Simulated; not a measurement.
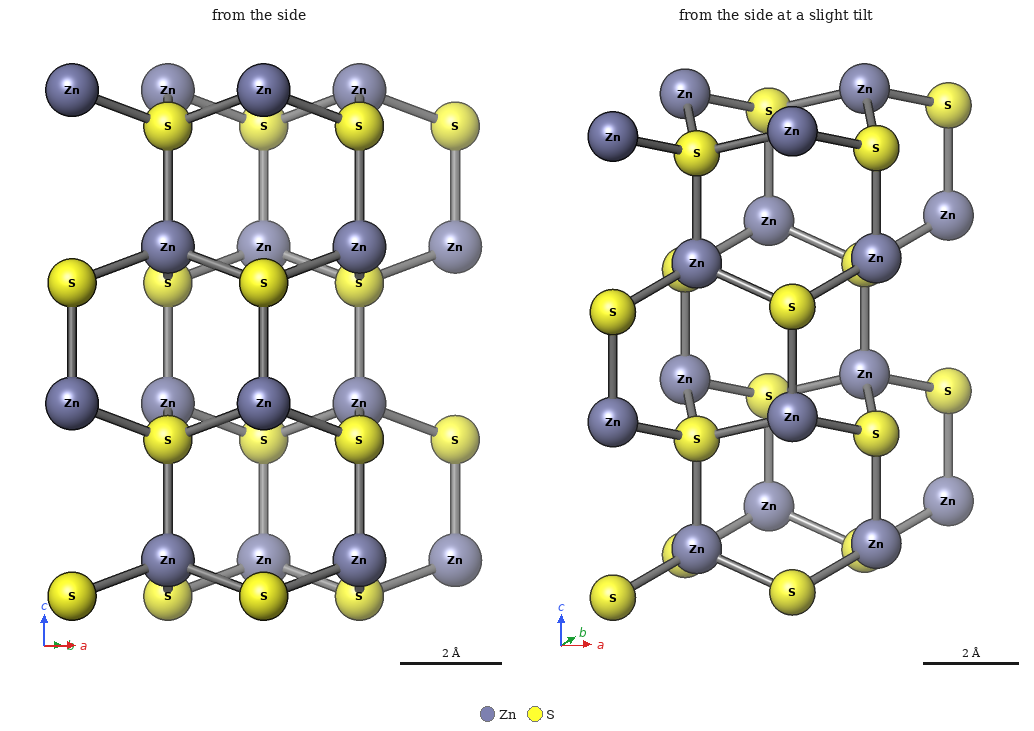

A ball-and-stick picture of a periodic slab, seen from the side and from the side at a slight tilt. The surface normal points up in side views; the vacuum is left out. 2×2 cells are drawn in the plane, with atoms at the edges repeated.

The cell holds 4 Zn, 4 S.

Give the termination of both faces.

The top face ends in Zn, the bottom face in S. The faces differ, so the slab can carry a dipole.

How far apart are the outermost atoms along the normal?

About 10 Å from the lowest to the highest atom.

What is the order of the atomic planes, starting from the top?

Eight planes: Zn / S / Zn / S / Zn / S / Zn / S.

The model was built from a structure as deposited in the Crystallography Open Database. The crystal was then opened or pressed together across a cut. It was run through an electronic-structure code as a DFT input.

At this level of theory the run's own cell isn't at rest (forces up to 0.9 eV/Å), so its distances can differ from those at equilibrium, the more so the softer the solid.

The PBE single point behind this (8 atoms in its input) took 25 s of wall time on 2 threads of Arm Neoverse V1, with a peak memory of 0.52 GiB. The host was shared, so the time is rough. The program was a development build.
